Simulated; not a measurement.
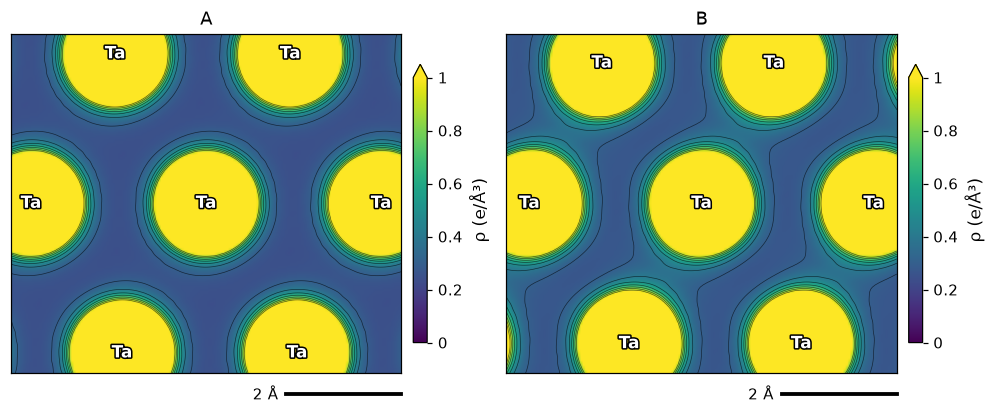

Ta. The valence electron density of two cells that differ in size and shape, on the (010) plane of each (indices in the axes of the calculation cell), at one length scale and on one colour scale: A has 19.5 Å³ an atom and B 17.2.

All numbers below come from DFT r2SCAN, scalar-relativistic, plane waves, PAW.

The density is the valence pseudo-density of a PAW calculation; it isn't the true density close to the nuclei.

Question: What changes from the larger cell to the smaller?

Answer: From the larger cell to the smaller, the shortest Ta–Ta contact goes from 2.98 to 2.75 Å, and the density at its midpoint from 0.26 to 0.37 e/Å³; the pressure goes from −9 to 15 GPa.

Of two timed runs behind this (r2SCAN single point), the shorter took 40 s of wall time and the longer 47 s, on one thread of Intel Xeon at 2.5 GHz (Skylake/Cascade Lake). The hosts were shared with other jobs. The program was a development build.
